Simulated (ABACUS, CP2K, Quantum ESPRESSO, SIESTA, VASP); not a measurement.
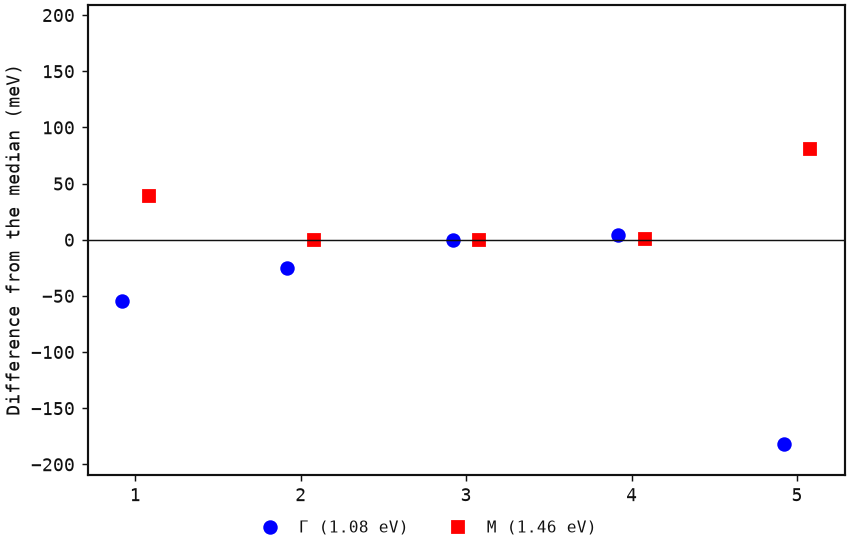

Direct gap at each named k point, for SnSe₂, space group P1 (No. 1), 3 atoms in the cell, atoms moved at random, drawn with an rms of 0.05 Å; a = 3.81 Å, b = 3.81 Å, c = 6.14 Å, α = 90.00°, β = 90.00°, γ = 120.00°. Five programs ran PBE (no spin polarisation, no spin-orbit coupling) on the same cell and 8×8×5 k mesh. The plot shows each result less the median of the plane-wave runs, which the legend gives. In reduced coordinates of the cell that was run, M is (0.5, 0, 0). The cell is at 5 GPa in Quantum ESPRESSO. The smallest gap over all k points computed is less than these values: 0.74 eV in Quantum ESPRESSO, from the valence top at a point off the named ones to the conduction bottom at a point off the named ones.

The programs are ABACUS, CP2K, Quantum ESPRESSO, SIESTA and VASP. Which number lies farthest out, and which program is it likely to be?

Answer. Number 5, off by −182 meV at Γ; it is SIESTA (local basis). The numbers: 1 CP2K; 2 ABACUS; 3 Quantum ESPRESSO; 4 VASP; 5 SIESTA.

The plane-wave programs (Quantum ESPRESSO, ABACUS and VASP) agree within 29 meV at these points; their potentials differ as well, also in the shells treated as valence. CP2K departs by up to −55 meV (at Γ) and SIESTA departs by up to −182 meV (at Γ).

```
         program         kind  valence electrons  Γ (eV)  M (eV)
            CP2K  local basis                 16   1.030   1.498
          ABACUS  plane waves                 46   1.060   1.459
Quantum ESPRESSO  plane waves                 26   1.085   1.459
            VASP  plane waves                 26   1.089   1.460
          SIESTA  local basis                 46   0.903   1.540
```

Settings. POTENTIAL_UZH Sn GTH-PBE-q4, Se GTH-PBE-q6; TZVP-MOLOPT-PBE-GTH basis, Fermi-Dirac smearing of 0.05 eV (CP2K). PseudoDojo NC SR 0.4.1 PBE standard, 1184 eV cutoff, Fermi-Dirac smearing of 0.05 eV (ABACUS). SSSP 1.3 efficiency PBE, 816 eV cutoff, Fermi-Dirac smearing of 0.05 eV (Quantum ESPRESSO 7.5). VASP PAW PBE potentials, release 64 (Sn_d, Se), 520 eV cutoff, Fermi-Dirac smearing of 0.05 eV (VASP 6.6.1). PseudoDojo 0.4 standard (PBE files), DZP (energy shift 0.002 Ry) basis, Fermi-Dirac smearing of 0.05 eV (SIESTA 5.4.2).

Spin-orbit coupling is left out, which matters for Sn and Se. LDA, GGA and most meta-GGA functionals understate gaps. CP2K and SIESTA: the basis of atomic orbitals isn't converged, which shifts gaps and empty levels.

Wall-clock times with 3 atoms in the input: PBE single point in Quantum ESPRESSO, 4.1 min on one thread. Time covers all that its run computed. The hosts were shared, so the times are rough.
